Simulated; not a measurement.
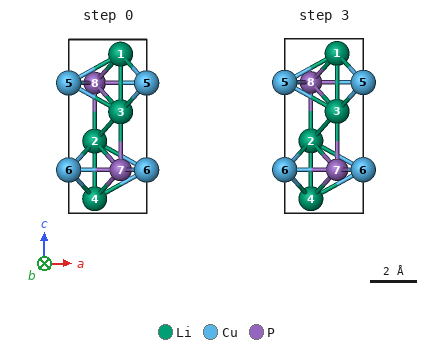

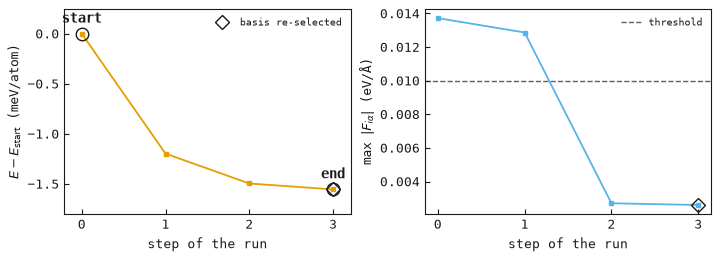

First and last geometry of a relaxation of a crystal of Li$_{2}$CuP (set up in P6_3/mmc), with the history of the run. Style: ball-and-stick. Shown: the cell of the calculation, along the b axis.

The calculation used DFT PBE, scalar-relativistic, plane waves, PAW. (plane-wave cutoff 420 eV; k-point mesh 12 × 12 × 6; occupations gaussian; smearing width 0.1 eV; no spin polarisation; cell and atoms relaxed; force threshold 0.01 eV/Å; at most 80 steps)

**What do the curves and the structures tell?**

It converged. The atoms keep their places relative to the cell (all moves are under 0.005 Å). Cell: a = b 3.989 → 4.022 Å (+0.8 %), c 7.719 → 7.750 Å (+0.4 %). Volume +2.1 %. Among the contacts that change: Li1–P8 2.634 → 2.654 Å, Li1–Cu5 2.634 → 2.654 Å, Cu5–P8 2.303 → 2.322 Å, Li1–Li4 2.645 → 2.664 Å. The space group stays P6_3/mmc (No. 194). The energy falls by 1.6 meV per atom in 2 accepted moves (3 points after the start). Largest force component: 0.014 eV/Å at the start, 0.0026 eV/Å at the end. Pressure: 1.58 GPa at the start and 0.02 GPa at the end. At 1 point the geometry stayed and the basis and grid were re-selected for the new cell (energy shift of 0.1 meV per atom at most each time). The run took 54 s on 1 thread of Intel(R) Xeon(R) 6975P-C (Granite Rapids), with other jobs on the host, peak memory 0.59 GiB.
